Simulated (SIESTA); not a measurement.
## Energy of Mg along an even scaling of the cell

System: Mg (P6₃/mmc, 2 atoms in the cell).
Method: Kohn-Sham DFT of a periodic cell, PBE, PseudoDojo 0.4 standard, converted to PSML, no spin polarisation (SIESTA 5.4.2).

The 7 runs differ only in the geometry, by an even scaling of the cell at fixed fractional positions. The structure derives from an entry of the Crystallography Open Database.

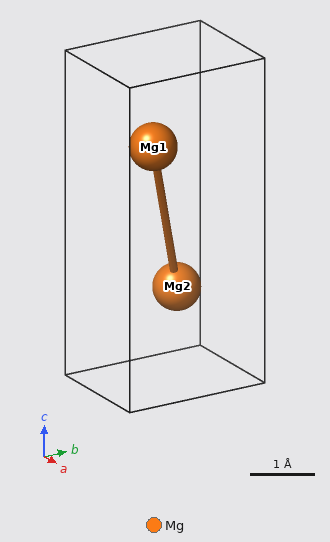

Figure 1. The structure of run 4 (ball-and-stick view of the cell of the calculation, seen slightly off an axis; atoms are numbered from 1 in the order of the input). An atom can appear more than once, as a periodic image.

**Input of run 4**
```
SystemName                      Magnesium
SystemLabel                     Mg
NumberOfSpecies                 1
NumberOfAtoms                   2
%block ChemicalSpeciesLabel
  1  12 Mg
%endblock ChemicalSpeciesLabel
%include structure.fdf

%block kgrid.MonkhorstPack
   10   0   0  0.0
    0  10   0  0.0
    0   0   5  0.0
%endblock kgrid.MonkhorstPack
XC.Functional                   GGA
XC.Authors                      PBE
PAO.BasisSize                   DZP
PAO.EnergyShift                 0.003 Ry
Mesh.Cutoff                     800 Ry
OccupationFunction              FD
ElectronicTemperature           0.05 eV
MaxSCFIterations                120
SCF.MustConverge                false
SCF.Mixer.Method                Pulay
SCF.Mixer.Weight                0.25
SCF.Mixer.History               8
SCF.DM.Tolerance                5.0e-05
SCF.H.Tolerance                 1.0e-03 eV
WriteForces                     true
Charge.Mulliken                 end
%block PAO.Basis
  Mg 4
  n=2 0 2
    2.604 0.000
  n=3 0 2
    8.245 0.000
  n=2 1 2
    2.943 0.000
  n=3 1 1
    8.245
%endblock PAO.Basis
```

**File structure.fdf of run 4**
```
LatticeConstant                 1.0 Ang
%block LatticeVectors
     3.2093000000     0.0000000000     0.0000000000
    -1.6046500000     2.7793353284     0.0000000000
     0.0000000000     0.0000000000     5.2103000000
%endblock LatticeVectors
AtomicCoordinatesFormat         Fractional
%block AtomicCoordinatesAndAtomicSpecies
     0.6666666667     0.3333333333     0.7500000000  1  Mg
     0.3333333333     0.6666666667     0.2500000000  1  Mg
%endblock AtomicCoordinatesAndAtomicSpecies
```

Command:
```bash
siesta Mg.fdf > Mg.out 2>&1
```

Run 3 differs from it as follows:
```diff
-     3.2093000000     0.0000000000     0.0000000000
-    -1.6046500000     2.7793353284     0.0000000000
-     0.0000000000     0.0000000000     5.2103000000
+     3.1877604248     0.0000000000     0.0000000000
+    -1.5938802124     2.7606815091     0.0000000000
+     0.0000000000     0.0000000000     5.1753304900
```

**Results, with one run withheld**

| run | volume per atom (Å³) | free energy per atom, from the lowest run given (meV) | pressure (GPa) |
| --- | --- | --- | --- |
| 1 | 21.843 | 21.87 | 3.67 |
| 2 | 22.308 | 12.65 | 2.71 |
| 3 | 22.772 | ? | ? |
| 4 | 23.237 | 1.93 | 1.04 |
| 5 | 23.702 | 0.00 | 0.30 |
| 6 | 24.167 | 0.12 | −0.37 |
| 7 | 24.631 | 2.47 | −1.00 |

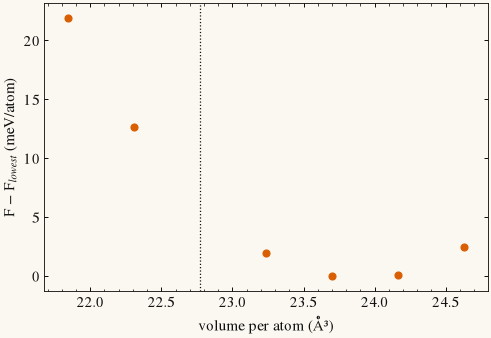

Figure 2. Free energy per atom of the runs given; the dotted line marks run 3.

Fit the runs given and predict run 3.

A cubic polynomial in V^(−2/3) (the Birch–Murnaghan form), fitted to the 6 runs given, misses them by at most 0.08 meV per atom. With x = V^(−2/3) − 0.12265 Å⁻², it reads F = 1.6158 + 1730.2 x + 4.0709e+05 x² − 3.4451e+06 x³ (meV per atom). At run 3 it gives 6.09 meV per atom, and the run itself gives 6.08. The slope of the fit gives a pressure −dF/dV of 1.86 GPa there, and the run prints 1.84 GPa. The fit has its minimum at 23.883 Å³ per atom, where V d²F/dV² gives 37.1 GPa. Cell shape and fractional positions are held, so this is the stiffness under even scaling; the relaxed bulk modulus wasn't computed.

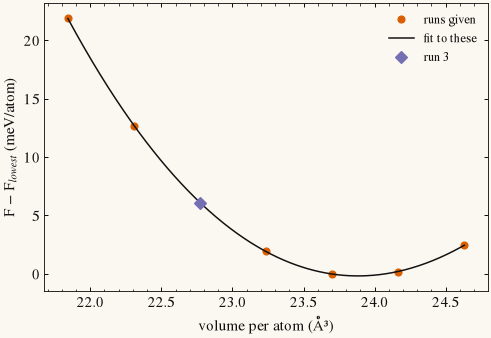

Figure 3. The fit and the withheld run.

**Some lines of the output (run 3)**
```
[...]
outcell: Cell volume (Ang**3)        :     45.5449
stepf: Fermi-Dirac step function
siesta: Etot    =     -3231.747739
siesta: FreeEng =     -3231.757459
        iscf     Eharris(eV)        E_KS(eV)     FreeEng(eV)     dDmax    Ef(eV) dHmax(eV)
siesta: E_KS(eV) =            -3231.7972
siesta: E_KS - E_eggbox =     -3231.7972
siesta: Etot    =     -3231.797219
siesta: FreeEng =     -3231.807582
siesta:         Fermi =      -3.595391
siesta: Cell volume =         45.544933 Ang**3
    Orbital volume contribution        =           2.099238 eV
```

Notes: Points of doubt noted for this run: mulliken charges of long orbitals. With a small basis of atomic orbitals these values can differ much from converged plane-wave results.

Time and hardware: 7 timed runs behind this (PBE single point; inputs of 2 atoms) needed 12 to 14 s of wall time each (median 13 s), on one thread of Arm Neoverse V2. The hosts were shared with other jobs, which can slow a run.
